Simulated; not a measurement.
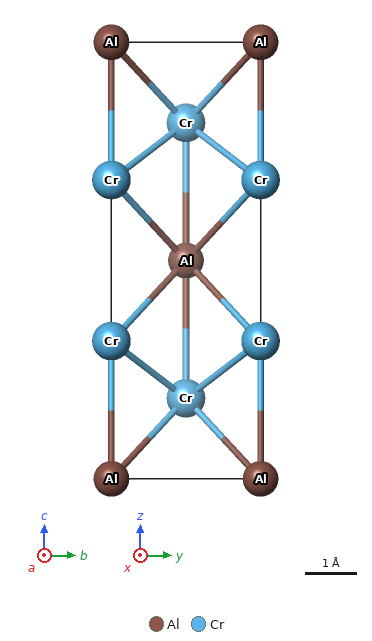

A scan of a crystal of AlCr2 (I4/mmm): the ratio of the cell's length along z to its lengths across, counted as 1 for the reference, is changed at fixed volume (a c/a path), with the atoms kept at their fractional coordinates. x, y and z are the Cartesian axes of the input. The picture shows the reference cell. The picture is a ball-and-stick view of the conventional cell (2 times the calculation's cell), repeated 1 × 1 × 1 with one cell outlined, seen along the a axis. Lengths and directions refer to the drawn axes.

Theory: DFT PBE, scalar-relativistic, plane waves, PAW. (plane-wave cutoff 420 eV; k-point mesh 24 × 24 × 24; occupations gaussian; smearing width 0.15 eV; no spin polarisation). Energies (free energies at the smearing named) are counted from the relaxed crystal.

```xyz
3
Lattice="-1.4776 1.4776 4.3253 1.4776 -1.4776 4.3253 1.4776 1.4776 -4.3253" Properties=species:S:1:pos:R:3 pbc="T T T"
Al    1.4776    1.4776   -4.3253
Cr    0.0000    0.0000    2.7292
Cr    1.4776    1.4776    1.5961
```

Predict the energy profile (the relative ratio: 0.85, 0.92, 0.96, 1.00, 1.05, 1.10, 1.20).

```
axial ratio over its reference value  energy change (meV/atom)
                                0.85                     145.7
                                0.92                      37.3
                                0.96                       8.8
                                1.00                       0.0
                                1.05                      12.1
                                1.10                      44.8
                                1.20                     145.8
```

Of the computed points the lowest is at the relative ratio 1.00, 0.0 meV/atom. At the ends of the scan the energy is 145.7 meV/atom (0.85) and 145.8 meV/atom (1.20). The distortion keeps the space group I4/mmm. At the relative ratio 1.20 the cell of the drawing goes a 2.955 → 2.781 Å, b 2.955 → 2.781 Å, c 8.651 → 9.769 Å.

Run times: 7 of the runs behind this (PBE single point; inputs of 3 atoms) needed 26 to 35 s of wall time each (median 28 s), on one thread of Arm Neoverse V2. Launch command: `dft run input.yaml --threads 1 --pin off --max-ram 2560MiB --backend cpu --events-out ev --progress --plain --runs-dir out`. The hosts were shared, so the times are rough. The program was a development build.
